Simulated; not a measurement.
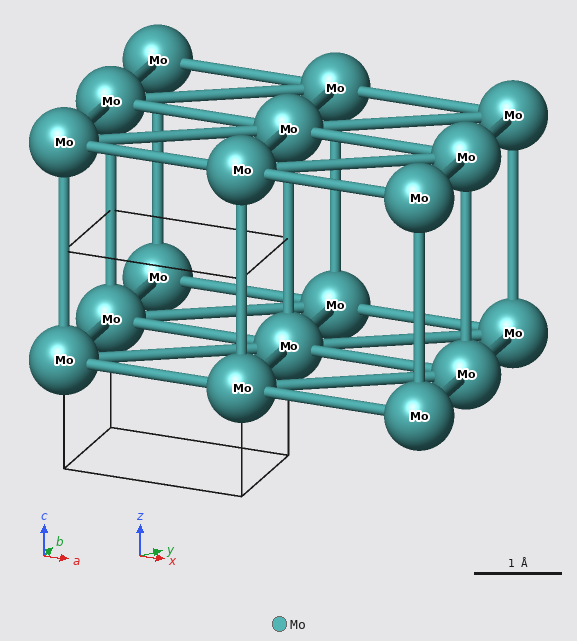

Energy scan for crystalline Mo (P6/mmm), in which the cell is strained equally along x and y and separately along z, with the atoms kept at their fractional coordinates. x, y and z are the Cartesian axes of the input. The picture shows the reference cell. A ball-and-stick model of the cell of the calculation, repeated 2 × 2 × 2 with one cell outlined, seen slightly off an axis.

All numbers below come from DFT LDA, scalar-relativistic, plane waves, PAW. Set-up: plane-wave cutoff 420 eV; k-point mesh 18 × 18 × 18; occupations gaussian; smearing width 0.15 eV; no spin polarisation. Energies (free energies at the smearing named) are counted from the cell as listed in its source, which wasn't relaxed.

```xyz
1
Lattice="2.7355 0.0000 0.0000 -1.3678 2.3690 0.0000 0.0000 0.0000 2.5552" Properties=species:S:1:pos:R:3 pbc="T T T"
Mo    0.0000    0.0000    1.2776
```

### Predict the energy profile on a grid with rows −0.030, −0.015, 0.000, 0.015, 0.030 and columns −0.030, −0.015, 0.000, 0.015, 0.030 (strain along x and y; strain along z).

Rows: strain along x and y; columns: strain along z; values in meV/atom.

```
        −0.030  −0.015  0.000  0.015  0.030
−0.030    22.1    15.9   20.3   34.9   58.3
−0.015   −14.5   −14.3   −4.2   15.3   43.4
 0.000   −22.2   −15.8    0.0   24.4   56.8
 0.015    −5.1     7.5   28.8   58.2   95.0
 0.030    32.9    51.8   78.8  113.3  154.4
```

In pairs of (strain along x and y; strain along z): the lowest computed point lies at (0.000, −0.030) (−22.2 meV/atom), the highest at (0.030, 0.030) (154.4 meV/atom). It lies on the edge of the grid, so the true minimum may be outside the range scanned. The pressure runs from −23.0 GPa at (0.030, 0.030) to 14.6 GPa at (−0.030, −0.030).

Cost: 25 of the runs behind this (LDA single point) needed 5.8 to 13 s of wall time each (median 8.2 s), on one thread of Intel Xeon at 2.5 GHz (Skylake/Cascade Lake). Launch command: `dft run input.yaml --threads 1 --pin off --max-ram 2560MiB --backend cpu --events-out ev --progress --plain --runs-dir out`. The hosts were shared, and the program was a development build.
